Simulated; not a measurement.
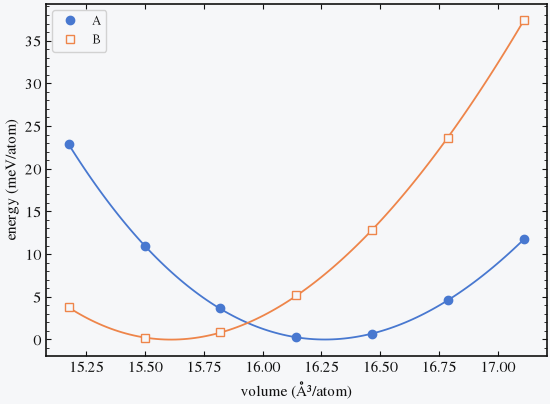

The figure compares two calculations of the energy against volume, each curve from its own zero. The first is for P, space group R-3m (No. 166).

The cell holds 2 atoms.

Computed with an electronic-structure code: plane-wave DFT, no spin polarisation; energies at scaled volumes of the given cell, shape and fractions fixed, counted from the fit's minimum, third-order Birch-Murnaghan fit. Level: r2SCAN.

k mesh 9×9×9; occupations Fermi–Dirac; smearing width 0.05 eV; potentials built-in PAW; wave cutoff 500 eV; density cutoff 2000 eV.

In the second, the level changes from r2SCAN to LDA. The second calculation uses wave cutoff 420.0 eV.

Which of A and B is the second calculation, and what did the change do?

B. The equilibrium volume falls from 16.27 to 15.61 Å³/atom (−4.1 %) and the bulk modulus rises from 91.4 to 95.1 GPa (+4.0 %).

For both, limits of the calculation: the atomic fractions, and in a volume scan the shape, are frozen while scaling, which makes layered, chain and framework solids too stiff.

V0 and the bulk modulus come from third-order Birch–Murnaghan fits.

Time and hardware: 16 timed runs behind this (inputs of 2 atoms) took 0.97 to 20 s of wall time each (median 2.6 s), on 2 threads of Arm Neoverse V1. The hosts were shared with other jobs. The program was a development build.
